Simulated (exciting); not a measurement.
**A series of single points on HfB2**

System: HfB2 (P6/mmm, 3 atoms in the cell).
Method: Kohn-Sham DFT of a periodic cell, PBE, all-electron LAPW+lo, shipped species files, no spin polarisation (exciting sodium).

The 6 runs differ only in the geometry, by an even scaling of the cell at fixed fractional positions. The structure derives from an entry of the Crystallography Open Database.

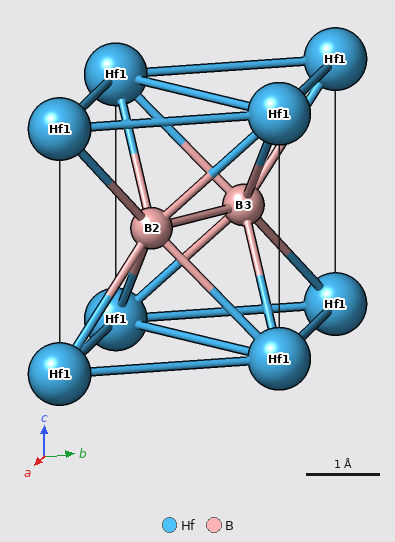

Figure 1. The structure of run 4 (ball-and-stick view of the cell of the calculation, seen slightly off an axis; atoms are numbered from 1 in the order of the input).

## Input of run 4
```
<input>
  <title>HfB2</title>
  <structure speciespath="./" tshift="false">
    <crystal scale="1">
      <basevect>5.933740031325 0.000000000000 0.000000000000</basevect>
      <basevect>-2.966870015662 5.138769606612 0.000000000000</basevect>
      <basevect>0.000000000000 0.000000000000 6.576246913698</basevect>
    </crystal>
    <species speciesfile="Hf.xml" rmt="2.3">
      <atom coord="0.000000000000 0.000000000000 0.000000000000"/>
    </species>
    <species speciesfile="B.xml" rmt="1.45">
      <atom coord="0.666666666700 0.333333333300 0.500000000000"/>
      <atom coord="0.333333333300 0.666666666700 0.500000000000"/>
    </species>
  </structure>
  <groundstate do="fromscratch" ngridk="10 10 8" rgkmax="7" gmaxvr="14" lmaxapw="10" lmaxmat="10" lmaxvr="8" xctype="GGA_PBE" stype="Fermi Dirac" swidth="0.00183747" nempty="16" ValenceRelativity="iora*" epsengy="1e-05" epspot="1e-05" maxscl="60" tforce="true" outputlevel="normal"/>
</input>
```

Command:
```bash
OMP_NUM_THREADS=1 exciting_smp
```

Run 2 has the same physical settings and fractional positions; its lattice vectors (Å) are:
```
   3.097562    0.000000    0.000000
  -1.548781    2.682568    0.000000
   0.000000    0.000000    3.432967
```

## Results, with one run withheld

| run | volume per atom (Å³) | free energy per atom, from the lowest run given (meV) |
| --- | --- | --- |
| 1 | 9.311 | 37.43 |
| 2 | 9.509 | ? |
| 3 | 9.707 | 5.26 |
| 4 | 9.905 | 0.00 |
| 5 | 10.103 | 1.07 |
| 6 | 10.301 | 7.92 |

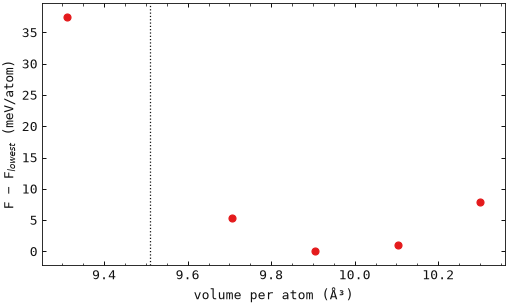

Figure 2. Free energy per atom of the runs given; the dotted line marks run 2.

Fit the runs given and predict run 2.

A cubic polynomial in V^(−2/3) (the Birch–Murnaghan form), fitted to the 5 runs given, misses them by under 0.01 meV per atom. With x = V^(−2/3) − 0.21754 Å⁻², it reads F = 0.68887 + 1231.5 x + 3.7518e+05 x² − 1.9035e+05 x³ (meV per atom). At run 2 it gives 17.51 meV per atom, and the run itself gives 17.48. The fit has its minimum at 9.968 Å³ per atom, where V d²F/dV² gives 250 GPa. Cell shape and fractional positions are held, so this is the stiffness under even scaling; the relaxed bulk modulus wasn't computed.

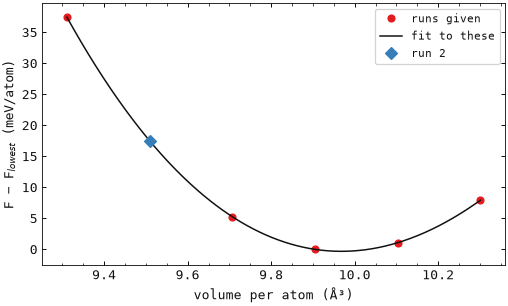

Figure 3. The fit and the withheld run.

## Some lines of the output (run 2)
```
[...]
 DOS at Fermi energy (states/Ha/cell)       :         8.20351178
 Absolute change in total energy   (target) :  0.167089E-03  ( 0.100000E-04)
 Total energy                               :    -15147.64410888
 Fermi energy                               :         0.51369488
 DOS at Fermi energy (states/Ha/cell)       :         8.20349384
 Absolute change in total energy   (target) :  0.610952E-04  ( 0.100000E-04)
 Total energy                               :    -15147.64411260
 DOS at Fermi energy (states/Ha/cell)       :         8.20350562
 Absolute change in total energy   (target) :  0.372078E-05  ( 0.100000E-04)
 Total energy                               :    -15147.64411249
 DOS at Fermi energy (states/Ha/cell)       :         8.20350733
 Absolute change in total energy   (target) :  0.114480E-06  ( 0.100000E-04)
 Total energy                               :    -15147.64411256
 DOS at Fermi energy (states/Ha/cell)       :         8.20350599
```

Notes: Spin–orbit coupling is left out, which matters for Hf.

Wall-clock times with 3 atoms in the input: PBE equation of state (5 runs), 8.4 to 11 min each; PBE single point, 9.8 min. They ran on one thread of Intel Xeon Platinum 8259CL (Skylake/Cascade Lake). This isn't a like-for-like benchmark. The hosts were shared with other jobs, which can slow a run.
